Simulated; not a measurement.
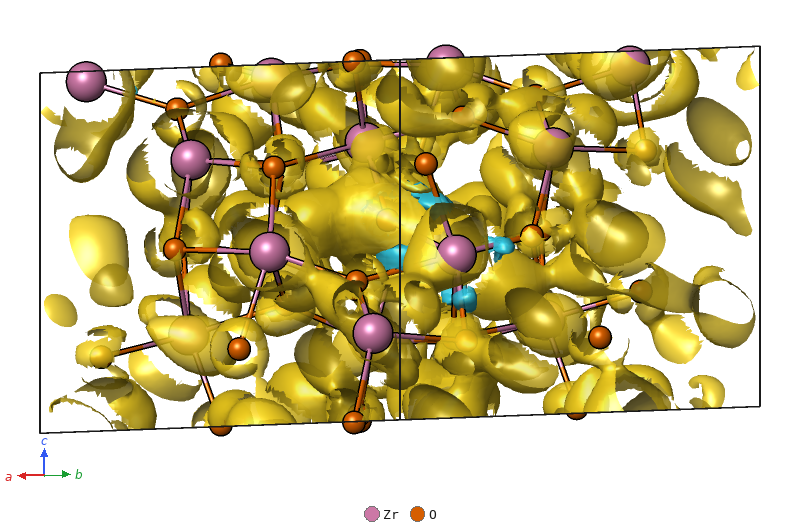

Interstitial O in ZrO2 (48-site supercell, charge −1 at the neutral defect's positions). Change of density from the neutral defect, for each electron added, positive where density is gained: yellow surfaces at +0.002 and cyan ones at −0.002 1/Å³, in the supercell (defect at the centre) seen along [110] (the regions close to the nuclei are left out). Cores are masked to 1.0 Å (Zr) and 0.6 Å (O).

Host space group Pca2_1; k mesh 2×2×2, Gaussian smearing of 0.05 eV; spin-polarised; the charge is compensated by a uniform background, with no correction for the cell's size. The O atom has relaxed 1.2 Å away from where it was put; distances are from its end position. Periodic copies of the defect are only 8.9 Å apart, so its states may overlap. The defect started at one place with small seeded moments; other sites and spin states weren't tried.

Method: DFT PBE, scalar-relativistic, plane waves, PAW.

The plotted fields are those of the smooth pseudo-waves, so they aren't physical inside the PAW spheres.

### Where does the charge come from or go?

The map is the change of the whole density, so it holds the host's screening as well as the carrier: under 10 % of it stands above the even share that like atoms far from the site hold, and about 10 % lies on the four atoms within 2.2 Å of the site, out of 49. Shares are sums over atomic cells sized by the Bader volumes. Neither charge state keeps a moment in this calculation; in the one with an odd electron count both spins share partly filled bands, which isn't shown to be the ground state. The charged cell has no gap at its Fermi level and the moment changes by less than the charge: the charge is exchanged largely with partly filled bands or levels, so in this small cell it isn't a clean charge state of the defect, whatever the isolated defect does.

Time and hardware: 4 timed runs behind this (inputs of 48 to 49 atoms) took 6.3 s to 8.4 min of wall time each, on 4 threads of Intel Xeon 6975P-C (Granite Rapids). Launch command: `dft run input.yaml --threads 4 --pin off --max-ram 10240MiB --backend cpu --events-out ev --progress --plain --runs-dir out`. The machines were shared, so the times are rough. The program was a development build.
